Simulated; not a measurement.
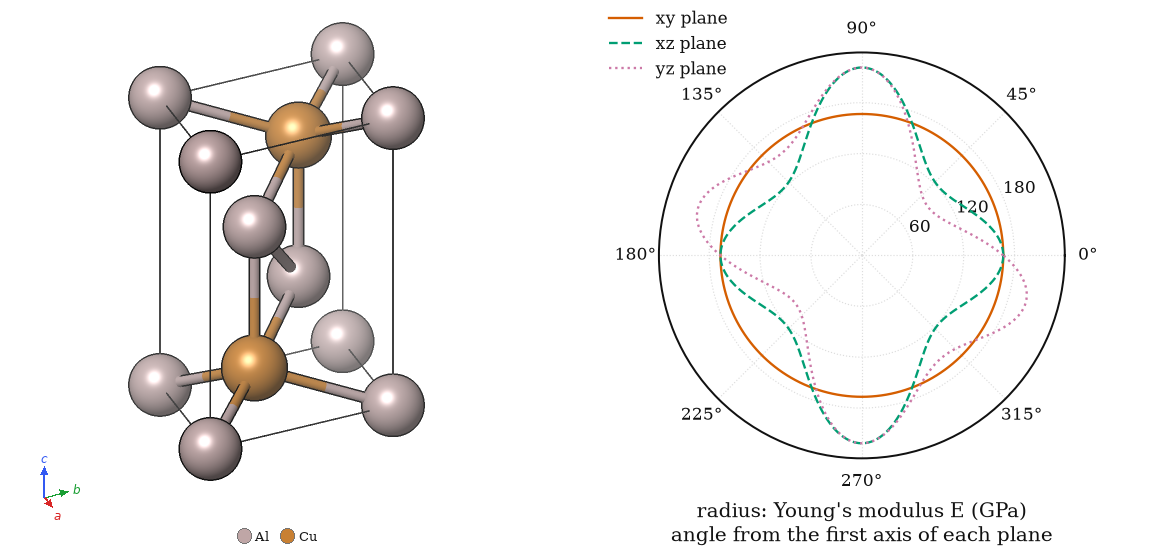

The figure shows the Young's modulus as a function of direction in the xy, xz and yz planes for Al₃Cu₂, space group P-3m1 (No. 164). The cell is drawn beside the plot.

Cell as given: a = 4.101 Å, b = 4.101 Å, c = 4.986 Å, α = 90.00°, β = 90.00°, γ = 120.00°; 5 atoms.

Method: elastic stress-strain coefficients at zero temperature from small strains of the given cell, Voigt order xx yy zz yz xz xy, Cartesian axes of the cell vectors; plane waves with PAW datasets, Γ-centred k mesh. Level: PBEsol, no spin polarisation.

- wave cutoff: 420 eV
- k mesh: 12×12×8
- occupations: Fermi–Dirac
- smearing width: 0.15 eV
- ions: clamped
- strain amplitude: 0.005

This calculation gives: bulk modulus 111.7 GPa, shear modulus 60.4 GPa, least Young's modulus over all directions 96.6 GPa and largest 221.5 GPa.

Now the ions are relaxed in the strained cells instead of clamped. How do these quantities change?

The bulk modulus hardly changes (111.7 and 111.5 GPa), the shear modulus falls from 60.4 to 49.5 GPa (−18 %), the least Young's modulus over all directions falls from 96.6 to 73.1 GPa (−24 %) and the largest falls from 221.5 to 208.9 GPa (−5.7 %).

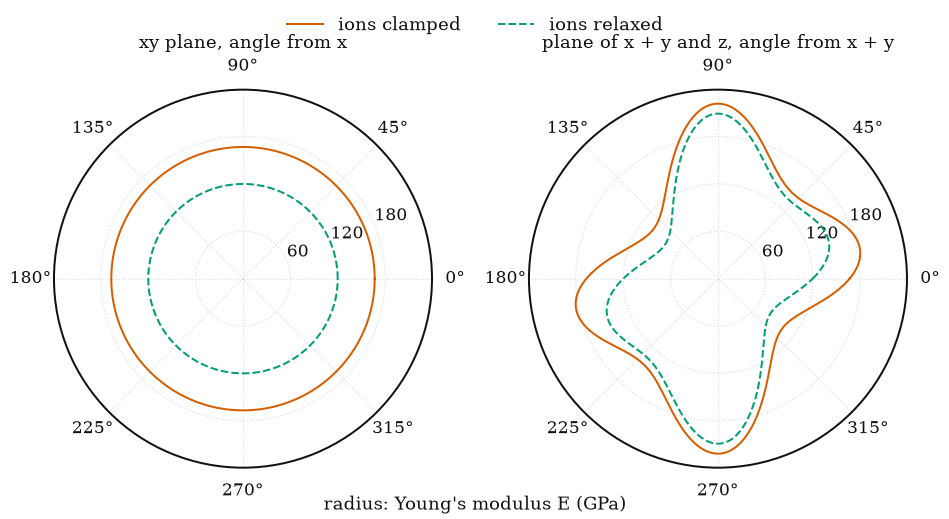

The two results together.

For both, limits of the calculation: metal sensitive to the k mesh.

Of two timed runs behind this (PBEsol elastic-constant; inputs of 5 atoms), the shorter took 2.7 min of wall time and the longer 15 min, on one thread of Arm Neoverse V2. Launch command: `dft run input.yaml --threads 1 --pin off --max-ram 3072MiB --backend cpu --events-out ev --progress --plain --runs-dir out`. The hosts were shared, so the times are rough. The program was a development build.
